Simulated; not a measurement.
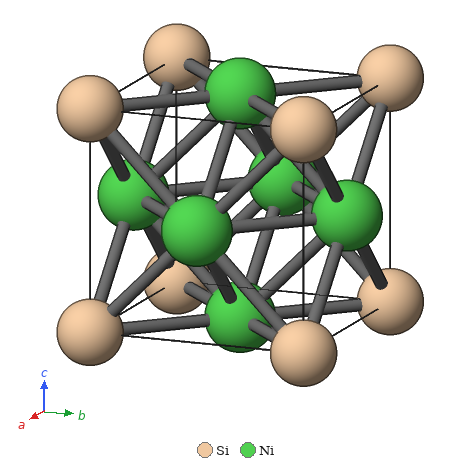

We look at a ball-and-stick model of the crystal slightly off an axis. Atoms at the boundary of the conventional unit cell (the box) are drawn once for each face, edge or corner they touch. Cell: a = 3.46 Å, b = 3.46 Å, c = 3.46 Å, α = 90.00°, β = 90.00°, γ = 90.00°.

Its origin is a structure as deposited in the Crystallography Open Database. Earlier steps of the study may have refined or changed the cell and positions. A calculation with the program used it as input.

Question: Explain the picture.

Answer: The solid is SiNi3. The symmetry is that of Pm-3m (No. 221), on a primitive cubic lattice. Among the common structure types it is Cu₃Au (L1₂) type. The cell has 4 atoms, namely 1 Si, 3 Ni. Each Si atom is coordinated by twelve Ni in a cuboctahedral arrangement at about 2.4 Å. The coordination shell of Ni holds eight Ni and four Si in a cuboctahedral arrangement (about 2.4 Å to Ni, 2.4 Å to Si). The bonds build a three-dimensional framework.

Results below were computed with DFT r2SCAN, scalar-relativistic, plane waves, PAW; the settings were a plane-wave cutoff of 500 eV, the zone sampled with 12×12×12 points, Gaussian smearing of 0.1 eV, no spin polarisation (a spin-restricted run, not always the ground state).

Question: Does it come out as a metal, or with a gap?

Answer: No gap: in this calculation bands cross the Fermi level.

Question: Give the Bader charge of each element.

Answer: Si +0.46 e; Ni -0.15 e.

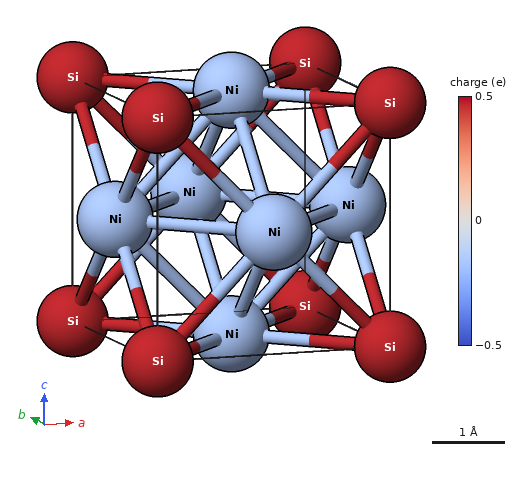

The atoms coloured by those charges. The run's cell of 4 atoms is drawn.

Question: Has the structure come to rest?

Answer: Yes. All forces vanish to within 0.01 eV/Å. The pressure is 0.0 GPa, close to zero.

Time and hardware: a run of the r2SCAN single point behind this (4 atoms in its input) took 43 s (wall time) on one thread of Intel Xeon Platinum 8581C (Emerald Rapids), with a peak memory of 0.62 GiB. Launch command: `dft run input.yaml --threads 1 --pin off --max-ram 2560MiB --backend cpu --events-out ev --progress --plain --runs-dir out`. The host was shared, so the time is rough. The program was a development build.
